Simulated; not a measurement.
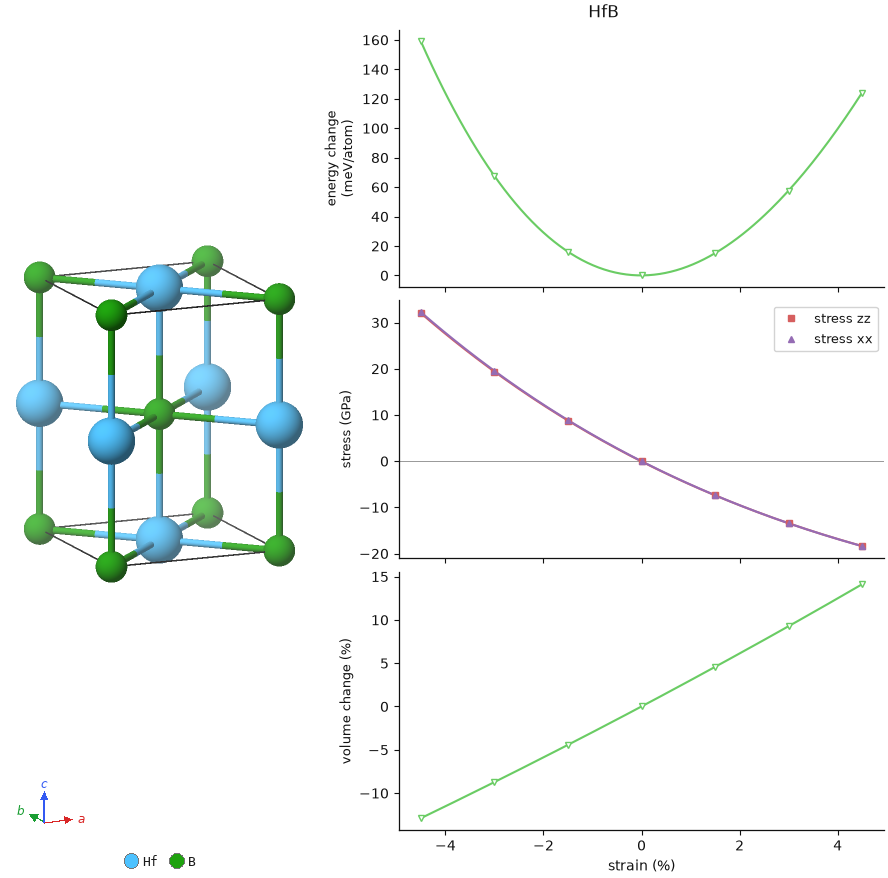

Figure. Energy change, stress zz, volume change and stress xx against strain for HfB, space group Fm-3m (No. 225). The cell is drawn beside the plot.

The stress yy equals the stress xx.

The energy rises on both sides of the starting structure, which is therefore the lowest of these points. The energy change is 159 meV/atom at strain −4.5 % and 124 meV/atom at 4.5 %; the lowest computed point is at strain 0.0 % (0 meV/atom), in a single well. The stress zz falls from 32.02 GPa at strain −4.5 % to −18.39 GPa at 4.5 %, and changes sign near 0.0 %. The volume change rises from −12.90 % at strain −4.5 % to 14.12 % at 4.5 %. The stress xx falls from 32.24 GPa at strain −4.5 % to −18.41 GPa at 4.5 %, and changes sign near 0.0 %.

How it was computed, with an electronic-structure code: energy, stress and cell of a relaxed crystal along a series of strains, atoms and what the cell freedom names relaxed within the symmetry; stress is positive in compression; plane waves with PAW datasets, Γ-centred k mesh; energies extrapolated to zero smearing. Level: PBEsol, no spin polarisation.

```csv
setting,value
wave cutoff,420 eV
k mesh,16×16×12
occupations,Gaussian
smearing width,0.1 eV
strain kind,isotropic
cell freedom,"cell held, all vectors scaled"
```

Cell as given: a = 3.386 Å, b = 3.386 Å, c = 4.788 Å, α = 90.00°, β = 90.00°, γ = 90.00°; 4 atoms.

Input of one of the runs behind the figure:
```
crystal:
  lattice:
    - [2.3939476695, 2.3939476695, 0.0]
    - [-2.3939476695, 2.3939476695, 0.0]
    - [0.0, 0.0, 4.787895339]
  atoms:
    - { symbol: Hf, position: [0.5, 0.5, 0.0] }
    - { symbol: Hf, position: [0.0, 0.0, 0.5] }
    - { symbol: B, position: [0.0, 0.0, 0.0] }
    - { symbol: B, position: [0.5, 0.5, 0.5] }
basis:
  ecutwfc: 420
kpoints:
  mp_grid: { grid: [16, 16, 12] }
hamiltonian:
  xc: pbesol
scf:
  occupations: { method: gaussian, width: 0.1 }
output:
  forces: true
  stress: true
  eigenvalues: true
```

Launched with:
```bash
dft run input.yaml --threads 1 --pin off --max-ram 2560MiB --backend cpu --events-out ev --progress --plain --runs-dir out
```

Timing: 7 timed runs behind this (PBEsol single point; inputs of 4 atoms) needed 12 to 47 s of wall time each (median 14 s), on one thread of Arm Neoverse N1 or Intel Xeon 6975P-C (Granite Rapids). The hosts were shared with other jobs. The program was a development build.
